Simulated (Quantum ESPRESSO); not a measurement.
**Geometry relaxation, with input and output: HfPbO₃ (part 1 of 2)**

HfPbO₃ (5 atoms in the cell), computed with Kohn-Sham DFT of a periodic cell, PBEsol, GBRV 1.5 PBEsol, no spin polarisation (Quantum ESPRESSO 7.5).

The structure derives from a Materials Project entry.

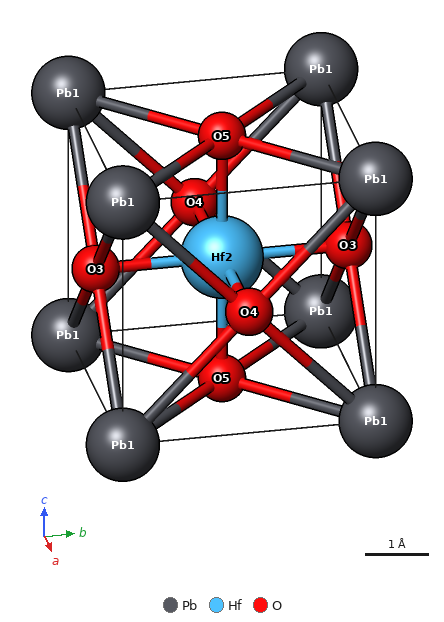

Fig. 1: The input geometry (ball-and-stick view of the cell of the calculation, set on other vectors, seen at an oblique angle; atoms are numbered from 1 in the order of the input). An atom can appear more than once, as a periodic image.

### Summary

```csv
quantity,value
outcome,converged
space group (tolerance 0.01 Å),P4/mmm (123)
electrons treated,44
free energy,−5708.8969 eV
Fermi energy,10.334 eV
gap on the k-point mesh,2.35 eV
pressure,−10.52 GPa
final volume,74.63 Å³
largest force (length of the vector),under 0.001 eV/Å
hardware,"2 threads of Arm Neoverse V2, 24 GiB of memory available, shared host"
wall time,38 s (CPU time 76 s)
peak memory,0.58 GiB
```

### Remarks

Notes on the run: negative rho. Spin–orbit coupling is left out, which matters for Hf and Pb.

### Input
```
&CONTROL
  calculation = 'relax'
  prefix = 'pwscf'
  outdir = './tmp'
  pseudo_dir = './pseudo'
  tprnfor = .true.
  tstress = .true.
  disk_io = 'low'
  nstep = 40
  forc_conv_thr = 0.0004
  etot_conv_thr = 1d-05
/
&SYSTEM
  ibrav = 0
  nat = 5
  ntyp = 3
  ecutwfc = 45
  ecutrho = 360
  nbnd = 31
  occupations = 'smearing'
  smearing = 'fd'
  degauss = 0.00367493
/
&ELECTRONS
  conv_thr = 1d-09
  electron_maxstep = 120
  mixing_beta = 0.5
/
&IONS
  ion_dynamics = 'bfgs'
/
ATOMIC_SPECIES
Pb   207.2000 pb_pbesol_v1.uspp.F.UPF
Hf   178.4900 hf_pbesol_v1.uspp.F.UPF
O     15.9990 o_pbesol_v1.2.uspp.F.UPF
CELL_PARAMETERS angstrom
   4.3217002400    0.0000000000    0.0000000000
   0.0000000000    4.1554810000    0.0000000000
   0.0000000000    0.0000000000    4.1554810000
ATOMIC_POSITIONS crystal
Pb     0.0000000000    0.0000000000    0.0000000000
Hf     0.5000000000    0.5000000000    0.5000000000
O      0.5000000000    0.5000000000    0.0000000000
O      0.5000000000    0.0000000000    0.5000000000
O      0.0000000000    0.5000000000    0.5000000000
K_POINTS automatic
7 7 7 0 0 0
```

Command:
```bash
OMP_NUM_THREADS=1 mpirun -n 2 pw.x -nk 2 -in pw.in > pw.out
```

### The program's output
```
This program is part of the open-source Quantum ESPRESSO suite
     for quantum simulation of materials; please cite
         "P. Giannozzi et al., J. Phys.:Condens. Matter 21 395502 (2009);
         "P. Giannozzi et al., J. Phys.:Condens. Matter 29 465901 (2017);
         "P. Giannozzi et al., J. Chem. Phys. 152 154105 (2020);
          URL
     in publications or presentations arising from this work. More details at

     Message from routine setup:
     using ibrav=0 with symmetry is DISCOURAGED, use correct ibrav instead

     K-points division:     npool     =       2
     Subspace diagonalization in iterative solution of the eigenvalue problem:
     a serial algorithm will be used

     G-vector sticks info
     --------------------
     sticks:   dense  smooth     PW     G-vecs:    dense   smooth      PW
     Sum        1843     919    273                58141    20575    3287

     Using Slab Decomposition

     bravais-lattice index     =            0
     lattice parameter (alat)  =       8.1668  a.u.
     unit-cell volume          =     503.6094 (a.u.)^3
     number of atoms/cell      =            5
     number of atomic types    =            3
     number of electrons       =        44.00
     number of Kohn-Sham states=           31
     kinetic-energy cutoff     =      45.0000  Ry
     charge density cutoff     =     360.0000  Ry
     scf convergence threshold =      1.0E-09
     mixing beta               =       0.5000
     number of iterations used =            8  plain     mixing
     energy convergence thresh.=      1.0E-05
     force convergence thresh. =      4.0E-04
     Exchange-correlation= SLA  PW   PSX  PSC
                           (   1   4  10   8   0   0   0)
     nstep                     =           40

     celldm(1)=   8.166830  celldm(2)=   0.000000  celldm(3)=   0.000000
     celldm(4)=   0.000000  celldm(5)=   0.000000  celldm(6)=   0.000000

     crystal axes: (cart. coord. in units of alat)
               a(1) = (   1.000000   0.000000   0.000000 )
               a(2) = (   0.000000   0.961538   0.000000 )
               a(3) = (   0.000000   0.000000   0.961538 )

     reciprocal axes: (cart. coord. in units 2 pi/alat)
               b(1) = (  1.000000  0.000000  0.000000 )
               b(2) = (  0.000000  1.040000  0.000000 )
               b(3) = (  0.000000  0.000000  1.040000 )

     PseudoPot. # 1 for Pb read from file:
     pb_pbesol_v1.uspp.F.UPF
     Pseudo is Ultrasoft + core correction, Zval = 14.0
     Generated by new atomic code, or converted to UPF format
     Using radial grid of  899 points,  6 beta functions with:
                l(1) =   0
                l(2) =   0
                l(3) =   1
                l(4) =   1
                l(5) =   2
                l(6) =   2
     Q(r) pseudized with  6 coefficients,  rinner =    1.000   1.000   1.000
                                                       1.000   1.000

     PseudoPot. # 2 for Hf read from file:
     hf_pbesol_v1.uspp.F.UPF
     Pseudo is Ultrasoft + core correction, Zval = 12.0
     Generated by new atomic code, or converted to UPF format
     Using radial grid of  921 points,  8 beta functions with:
                l(1) =   0
                l(2) =   0
                l(3) =   0
                l(4) =   1
                l(5) =   1
                l(6) =   2
                l(7) =   2
                l(8) =   3
     Q(r) pseudized with  6 coefficients,  rinner =    1.200   1.200   1.200
                                                       1.200   1.200   1.200
                                                       1.200

     PseudoPot. # 3 for O  read from file:
     o_pbesol_v1.2.uspp.F.UPF
     Pseudo is Ultrasoft + core correction, Zval =  6.0
     Generated by new atomic code, or converted to UPF format
     Using radial grid of  737 points,  5 beta functions with:
                l(1) =   0
                l(2) =   0
                l(3) =   1
                l(4) =   1
                l(5) =   2
     Q(r) pseudized with  8 coefficients,  rinner =    0.900   0.900   0.900
                                                       0.900   0.900

     atomic species   valence    mass     pseudopotential
     Pb               14.00   207.20000     Pb( 1.00)
     Hf               12.00   178.49000     Hf( 1.00)
     O                 6.00    15.99900     O ( 1.00)

     16 Sym. Ops., with inversion, found

   Cartesian axes

     site n.     atom                  positions (alat units)
         1        Pb     tau(   1) = (   0.0000000   0.0000000   0.0000000  )
         2        Hf     tau(   2) = (   0.5000000   0.4807692   0.4807692  )
         3        O      tau(   3) = (   0.5000000   0.4807692   0.0000000  )
         4        O      tau(   4) = (   0.5000000   0.0000000   0.4807692  )
         5        O      tau(   5) = (   0.0000000   0.4807692   0.4807692  )

     number of k points=    40  Fermi-Dirac smearing, width (Ry)=  0.0037
                       cart. coord. in units 2pi/alat
        k(    1) = (   0.0000000   0.0000000   0.0000000), wk =   0.0058309
        k(    2) = (   0.0000000   0.0000000   0.1485714), wk =   0.0233236
        k(    3) = (   0.0000000   0.0000000   0.2971429), wk =   0.0233236
        k(    4) = (   0.0000000   0.0000000   0.4457143), wk =   0.0233236
        k(    5) = (   0.0000000   0.1485714   0.1485714), wk =   0.0233236
        k(    6) = (   0.0000000   0.1485714   0.2971429), wk =   0.0466472
        k(    7) = (   0.0000000   0.1485714   0.4457143), wk =   0.0466472
        k(    8) = (   0.0000000   0.2971429   0.2971429), wk =   0.0233236
        k(    9) = (   0.0000000   0.2971429   0.4457143), wk =   0.0466472
        k(   10) = (   0.0000000   0.4457143   0.4457143), wk =   0.0233236
        k(   11) = (   0.1428571   0.0000000   0.0000000), wk =   0.0116618
        k(   12) = (   0.1428571   0.0000000   0.1485714), wk =   0.0466472
        k(   13) = (   0.1428571   0.0000000   0.2971429), wk =   0.0466472
        k(   14) = (   0.1428571   0.0000000   0.4457143), wk =   0.0466472
        k(   15) = (   0.1428571   0.1485714   0.1485714), wk =   0.0466472
        k(   16) = (   0.1428571   0.1485714   0.2971429), wk =   0.0932945
        k(   17) = (   0.1428571   0.1485714   0.4457143), wk =   0.0932945
        k(   18) = (   0.1428571   0.2971429   0.2971429), wk =   0.0466472
        k(   19) = (   0.1428571   0.2971429   0.4457143), wk =   0.0932945
        k(   20) = (   0.1428571   0.4457143   0.4457143), wk =   0.0466472
        k(   21) = (   0.2857143   0.0000000   0.0000000), wk =   0.0116618
        k(   22) = (   0.2857143   0.0000000   0.1485714), wk =   0.0466472
        k(   23) = (   0.2857143   0.0000000   0.2971429), wk =   0.0466472
        k(   24) = (   0.2857143   0.0000000   0.4457143), wk =   0.0466472
        k(   25) = (   0.2857143   0.1485714   0.1485714), wk =   0.0466472
        k(   26) = (   0.2857143   0.1485714   0.2971429), wk =   0.0932945
        k(   27) = (   0.2857143   0.1485714   0.4457143), wk =   0.0932945
        k(   28) = (   0.2857143   0.2971429   0.2971429), wk =   0.0466472
        k(   29) = (   0.2857143   0.2971429   0.4457143), wk =   0.0932945
        k(   30) = (   0.2857143   0.4457143   0.4457143), wk =   0.0466472
        k(   31) = (   0.4285714   0.0000000   0.0000000), wk =   0.0116618
        k(   32) = (   0.4285714   0.0000000   0.1485714), wk =   0.0466472
        k(   33) = (   0.4285714   0.0000000   0.2971429), wk =   0.0466472
        k(   34) = (   0.4285714   0.0000000   0.4457143), wk =   0.0466472
        k(   35) = (   0.4285714   0.1485714   0.1485714), wk =   0.0466472
        k(   36) = (   0.4285714   0.1485714   0.2971429), wk =   0.0932945
        k(   37) = (   0.4285714   0.1485714   0.4457143), wk =   0.0932945
        k(   38) = (   0.4285714   0.2971429   0.2971429), wk =   0.0466472
        k(   39) = (   0.4285714   0.2971429   0.4457143), wk =   0.0932945
        k(   40) = (   0.4285714   0.4457143   0.4457143), wk =   0.0466472

     Dense  grid:    58141 G-vectors     FFT dimensions: (  50,  48,  48)

     Smooth grid:    20575 G-vectors     FFT dimensions: (  36,  36,  36)

     Check: negative core charge=   -0.000004

     Initial potential from superposition of free atoms

     starting charge      41.9979, renormalised to      44.0000

     negative rho (up, down):  1.331E-01 0.000E+00
     Starting wfcs are   34 randomized atomic wfcs

     Self-consistent Calculation

     iteration #  1     ecut=    45.00 Ry     beta= 0.50
     Davidson diagonalization with overlap
     ethr =  1.00E-02,  avg # of iterations =  3.3

     negative rho (up, down):  1.294E-01 0.000E+00

     total energy              =    -418.99903689 Ry
     estimated scf accuracy    <       1.91694373 Ry

     iteration #  2     ecut=    45.00 Ry     beta= 0.50
     Davidson diagonalization with overlap
     ethr =  4.36E-03,  avg # of iterations =  2.0

     negative rho (up, down):  1.306E-01 0.000E+00

     total energy              =    -419.43219823 Ry
     estimated scf accuracy    <       0.88692135 Ry

     iteration #  3     ecut=    45.00 Ry     beta= 0.50
     Davidson diagonalization with overlap
     ethr =  2.02E-03,  avg # of iterations =  2.0

     negative rho (up, down):  1.323E-01 0.000E+00

     total energy              =    -419.59054710 Ry
     estimated scf accuracy    <       0.04142156 Ry

     iteration #  4     ecut=    45.00 Ry     beta= 0.50
     Davidson diagonalization with overlap
     ethr =  9.41E-05,  avg # of iterations =  6.2

     negative rho (up, down):  1.332E-01 0.000E+00

     total energy              =    -419.59513746 Ry
     estimated scf accuracy    <       0.00358037 Ry

     iteration #  5     ecut=    45.00 Ry     beta= 0.50
     Davidson diagonalization with overlap
     c_bands:  1 eigenvalues not converged
     ethr =  8.14E-06,  avg # of iterations =  7.2

     negative rho (up, down):  1.337E-01 0.000E+00

     total energy              =    -419.59569505 Ry
     estimated scf accuracy    <       0.00294328 Ry

     iteration #  6     ecut=    45.00 Ry     beta= 0.50
     Davidson diagonalization with overlap
     ethr =  6.69E-06,  avg # of iterations =  2.5

     negative rho (up, down):  1.340E-01 0.000E+00

     total energy              =    -419.59615925 Ry
     estimated scf accuracy    <       0.00003759 Ry

     iteration #  7     ecut=    45.00 Ry     beta= 0.50
     Davidson diagonalization with overlap
     c_bands:  1 eigenvalues not converged
     c_bands:  1 eigenvalues not converged
     c_bands:  1 eigenvalues not converged
     c_bands:  1 eigenvalues not converged
     c_bands:  1 eigenvalues not converged
     c_bands:  1 eigenvalues not converged
     ethr =  8.54E-08,  avg # of iterations = 13.1

     negative rho (up, down):  1.341E-01 0.000E+00

     total energy              =    -419.59618510 Ry
     estimated scf accuracy    <       0.00000258 Ry

     iteration #  8     ecut=    45.00 Ry     beta= 0.50
     Davidson diagonalization with overlap
     ethr =  5.87E-09,  avg # of iterations =  5.0

     negative rho (up, down):  1.341E-01 0.000E+00

     total energy              =    -419.59618608 Ry
     estimated scf accuracy    <       0.00000024 Ry

     iteration #  9     ecut=    45.00 Ry     beta= 0.50
     Davidson diagonalization with overlap
     ethr =  5.35E-10,  avg # of iterations =  2.6

     negative rho (up, down):  1.341E-01 0.000E+00

     total energy              =    -419.59618613 Ry
     estimated scf accuracy    <          8.9E-09 Ry

     iteration # 10     ecut=    45.00 Ry     beta= 0.50
     Davidson diagonalization with overlap
     c_bands:  1 eigenvalues not converged
     ethr =  2.03E-11,  avg # of iterations =  4.6

     negative rho (up, down):  1.341E-01 0.000E+00

     total energy              =    -419.59618614 Ry
     estimated scf accuracy    <          2.8E-09 Ry

     iteration # 11     ecut=    45.00 Ry     beta= 0.50
     Davidson diagonalization with overlap
     ethr =  6.39E-12,  avg # of iterations =  2.2

     negative rho (up, down):  1.341E-01 0.000E+00

     End of self-consistent calculation

          k = 0.0000 0.0000 0.0000 (  2573 PWs)   bands (ev):

   -51.0360 -19.7806 -19.7806 -19.7699  -7.7638  -7.1859  -7.1385  -6.7069
    -6.7069  -6.6935  -6.5492  -6.4429   2.7168   6.2266   6.5075   6.5075
     8.0668   8.1404   8.1404   8.4716   8.5661   8.5661  13.0660  13.0660
    13.1777  15.0045  15.2729  15.2729  16.6533  17.2767  18.0463

          k = 0.0000 0.0000 0.1486 (  2563 PWs)   bands (ev):

   -51.0359 -19.8051 -19.7797 -19.7692  -7.6697  -7.1275  -7.0964  -6.7105
    -6.7065  -6.6973  -6.5431  -6.4569   2.5661   6.2716   6.5365   6.5451
     7.9048   8.0126   8.0848   8.1417   8.4296   8.5095  13.0791  13.4423
    13.5593  14.2087  14.9542  15.1852  16.8033  17.8951  18.0788

          k = 0.0000 0.0000 0.2971 (  2567 PWs)   bands (ev):

   -51.0358 -19.8596 -19.7780 -19.7674  -7.5028  -7.0229  -6.9379  -6.7186
    -6.7059  -6.7057  -6.5967  -6.3910   2.2712   5.8802   6.3811   6.6251
     7.5217   7.6924   7.9733   8.1710   8.4331   8.5042  12.6231  13.1087
    13.9304  14.1134  15.1996  15.2884  16.9297  18.0914  18.5446

          k = 0.0000 0.0000 0.4457 (  2576 PWs)   bands (ev):

   -51.0356 -19.9024 -19.7766 -19.7660  -7.4061  -6.9003  -6.8240  -6.7251
    -6.7128  -6.7113  -6.7050  -6.2274   2.0699   5.0544   6.4862   6.6804
     7.2293   7.4649   7.8884   8.4628   8.5382   8.8080  11.3991  13.1330
    13.9060  14.1061  15.8810  15.8843  16.9953  18.0962  18.8133

          k = 0.0000 0.1486 0.1486 (  2572 PWs)   bands (ev):

   -51.0359 -19.8046 -19.8041 -19.7684  -7.5680  -7.0727  -7.0686  -6.7107
    -6.7098  -6.6997  -6.5263  -6.4700   2.4499   6.3213   6.4433   6.6227
     7.6332   7.8006   7.9320   8.2689   8.3216   8.3315  13.3781  13.5461
    13.5877  14.2425  14.5534  14.8505  17.0127  18.0904  18.4128

          k = 0.0000 0.1486 0.2971 (  2566 PWs)   bands (ev):

   -51.0357 -19.8587 -19.8025 -19.7666  -7.3974  -7.0058  -6.9094  -6.7186
    -6.7096  -6.7032  -6.5441  -6.4054   2.2103   5.8873   6.4425   6.5231
     7.1947   7.4801   7.7401   8.2724   8.2745   8.5049  12.6260  13.4727
    13.9556  14.0925  15.0185  15.0923  17.1196  18.0963  19.1182
```
